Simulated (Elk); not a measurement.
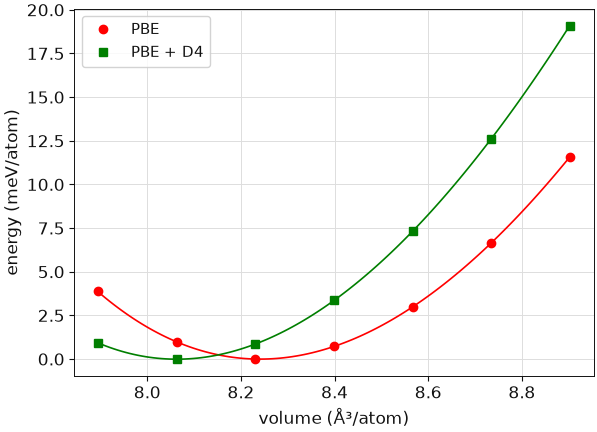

The picture above shows the energy against volume, with one curve for each functional, for Li₂O (space group Fm-3m).

Calculation (Elk 11.2.3 (patched build)): all-electron LAPW DFT, no spin polarisation; energies at scaled volumes of the given cell, shape and fractions fixed, counted from the fit's minimum, third-order Birch-Murnaghan fit. All runs: no spin polarisation.

k mesh 8×8×8; occupations Fermi–Dirac; smearing width 0.05 eV; potentials APW+lo converged.

Give the values behind the plot as a table.

PBE:
```csv
volume (Å³/atom),energy (meV/atom)
7.8949,3.87
8.0628,0.99
8.2308,0.00
8.3988,0.72
8.5668,2.99
8.7347,6.64
8.9027,11.58
```

PBE + D4:
```csv
volume (Å³/atom),energy (meV/atom)
7.8949,0.94
8.0628,0.00
8.2308,0.86
8.3988,3.36
8.5668,7.32
8.7347,12.61
8.9027,19.10
```

Timing: the PBE equation of state behind this (3 atoms in its input) took 4.4 min of wall time on 4 threads of Arm Neoverse V2. The host was shared with other jobs.
